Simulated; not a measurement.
Input

```
crystal:
  lattice:
    - [5.0262972877, -5.0262972877, 0.0]
    - [-5.0262972877, -5.0262972877, 0.0]
    - [0.0, 0.0, -7.3717413094]
  atoms:
    - { symbol: Hf, position: [0.5, 0.5, 0.0] }
    - { symbol: Si, position: [0.0, 0.5, 0.5] }
    - { symbol: Si, position: [0.0, 1.0, 1.0] }
    - { symbol: Si, position: [0.5, 1.0, 0.5] }
    - { symbol: Si, position: [0.75, 0.25, 0.25] }
    - { symbol: Si, position: [0.25, 0.25, 0.75] }
    - { symbol: Si, position: [0.25, 0.75, 0.25] }
    - { symbol: Si, position: [0.75, 0.75, 0.75] }
    - { symbol: O, position: [0.9212393059, 0.3287606941, 0.375] }
    - { symbol: O, position: [0.4212393059, 0.3287606941, 0.875] }
    - { symbol: O, position: [0.4212393059, 0.8287606941, 0.375] }
    - { symbol: O, position: [0.9212393059, 0.8287606941, 0.875] }
    - { symbol: O, position: [0.8287606941, 0.0787606941, 0.125] }
    - { symbol: O, position: [0.3287606941, 0.0787606941, 0.625] }
    - { symbol: O, position: [0.3287606941, 0.5787606941, 0.125] }
    - { symbol: O, position: [0.8287606941, 0.5787606941, 0.625] }
    - { symbol: O, position: [0.6712393059, 0.4212393059, 0.125] }
    - { symbol: O, position: [0.1712393059, 0.4212393059, 0.625] }
    - { symbol: O, position: [0.1712393059, 0.9212393059, 0.125] }
    - { symbol: O, position: [0.6712393059, 0.9212393059, 0.625] }
    - { symbol: O, position: [0.5787606941, 0.1712393059, 0.375] }
    - { symbol: O, position: [0.0787606941, 0.1712393059, 0.875] }
    - { symbol: O, position: [0.0787606941, 0.6712393059, 0.375] }
    - { symbol: O, position: [0.5787606941, 0.6712393059, 0.875] }
  host:
    lattice:
      - [-2.5131486438, 2.5131486438, 3.6858706547]
      - [2.5131486438, -2.5131486438, 3.6858706547]
      - [2.5131486438, 2.5131486438, -3.6858706547]
    atoms:
      - { symbol: Si, position: [0.0, 0.0, 0.0] }
      - { symbol: Si, position: [0.75, 0.25, 0.5] }
      - { symbol: O, position: [0.375, 0.2174786118, 0.3424786118] }
      - { symbol: O, position: [0.9674786118, 0.625, 0.8424786118] }
      - { symbol: O, position: [0.7825213882, 0.125, 0.1575213882] }
      - { symbol: O, position: [0.875, 0.0325213882, 0.6575213882] }
basis:
  ecutwfc: 420
  xc_grid: 2
kpoints:
  mp_grid: { grid: [2, 2, 2], shift: [0.5, 0.5, 0.5] }
hamiltonian:
  xc: pbe
scf:
  occupations: { method: gaussian, width: 0.02 }
output:
  forces: true
  stress: false
  eigenvalues: true
  charged_corrections: { defect_position: [0.5, 0.5, 0.0] }
  write_density: true
  write_potential: true
  elf: true
  volumetric_format: npy
relax:
  adjacent_minimum: "off"
  f_tol: 0.03
  max_steps: 40
```

Command:

```sh
dft run input.yaml --threads 8 --pin off --max-ram 16384MiB --backend cpu --events-out ev --progress --plain --runs-dir out
```

The fields are those of the relaxed geometry.

Computed with DFT PBE, scalar-relativistic, plane waves, PAW.

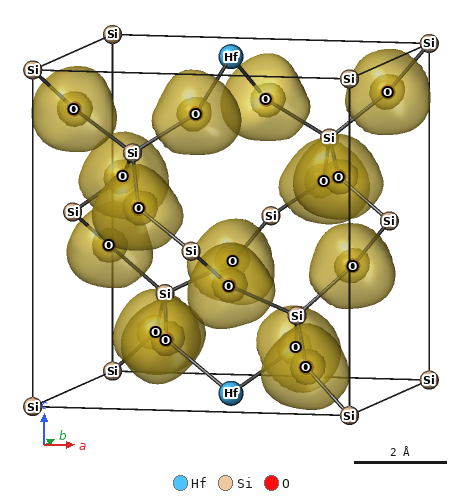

HfSi₇O₁₆ (cell with a defect). Isosurface of the electron localisation function at 0.7 (yellow), seen slightly off an axis. Core shells and regions of very low density are left out. Sticks mark near contacts.

Core electrons are frozen (PAW), and the valence fields are smoothed inside the atomic spheres.

Q: Where are the electrons localised?

A: The surface consists of 16 regions on O in which the atom's valence shell and bonds are merged, counted in one cell of 24 atoms. Any copies at cell faces, edges or corners count once.

Values along some short contacts:
Si–O (1.62 Å): the ELF peaks at about 0.85 between the atoms (a shared but strongly polarised pair). Hf–O (1.94 Å): the ELF peaks at about 0.80 in the valence shell of O, 0.6 Å from its nucleus, and drops to about 0.20 between the two atoms; no localised pair shows between them.

Q: Does the calculation make it a metal, or give it a gap?

A: It is gapped, with a Kohn–Sham gap of 6.5 eV on the k-point mesh (the band edges may lie off the mesh, which would make the gap smaller).

The PBE relaxation behind this (24 atoms in its input) took 6.2 s (wall time) on 8 threads of Intel Xeon 6975P-C (Granite Rapids), with a peak memory of 0.62 GiB. The machine was shared with other jobs. The program was a development build.
